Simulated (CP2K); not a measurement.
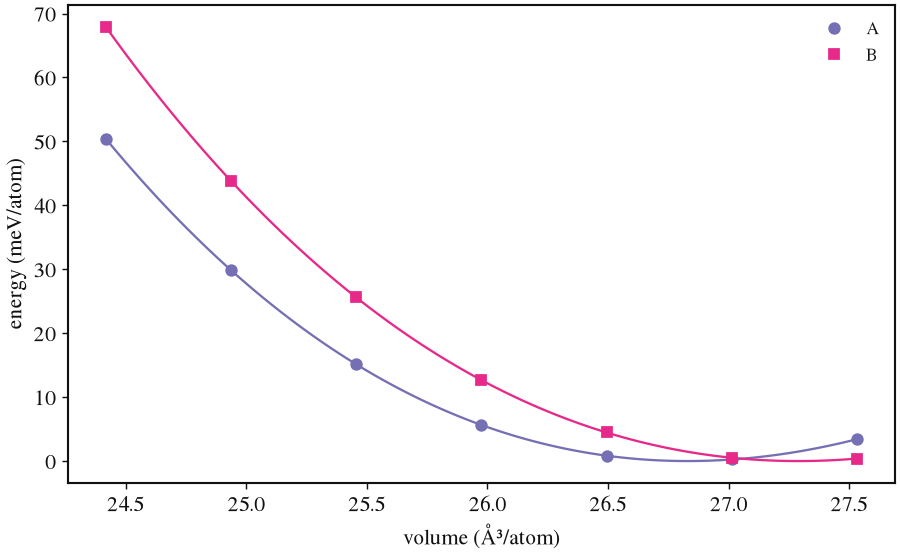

The figure compares two calculations of the energy against volume, each curve from its own zero. The first is for SnSeS, space group P3m1 (No. 156).

The cell holds 3 atoms.

Computed with CP2K 2026.2: DFT in Gaussian orbitals with a plane-wave density, no spin polarisation; energies at scaled volumes of the given cell, shape and fractions fixed, counted from the fit's minimum, third-order Birch-Murnaghan fit. Level: PBEsol.

```json
{"setting": "k mesh", "value": "8×8×4"}
{"setting": "occupations", "value": "Fermi–Dirac"}
{"setting": "smearing width", "value": "0.05 eV"}
{"setting": "potentials", "value": "GTH PBE with UZH TZVP basis"}
{"setting": "density cutoff", "value": "6123 eV"}
{"setting": "program settings", "value": "ngrids 4, basis sets Sn TZVP-MOLOPT-PBE-GTH-q4, basis sets Se TZVP-MOLOPT-PBE-GTH-q6, basis sets S TZVP-MOLOPT-PBE-GTH-q6, cutoff ry 450 Ry"}
```

In the second, the level changes from PBEsol to PBE.

Q: Which of A and B is the second calculation, and what did the change do?

A: B. The equilibrium volume rises from 26.83 to 27.29 Å³/atom (+1.7 %) and the bulk modulus falls from 62.5 to 58.5 GPa (−6.4 %).

For both, limits of the calculation: shape and atomic fractions are frozen while scaling, which makes layered, chain and framework solids too stiff.

V0 and the bulk modulus come from third-order Birch–Murnaghan fits.

Wall time of the runs with 3 atoms in the input: PBEsol equation of state, 74 s on one thread of AMD EPYC 9R45 (Zen 5); PBE equation of state, 91 s on one thread of Arm Neoverse V2. Each time covers all that its run computed. The hosts were shared, so the times are rough.
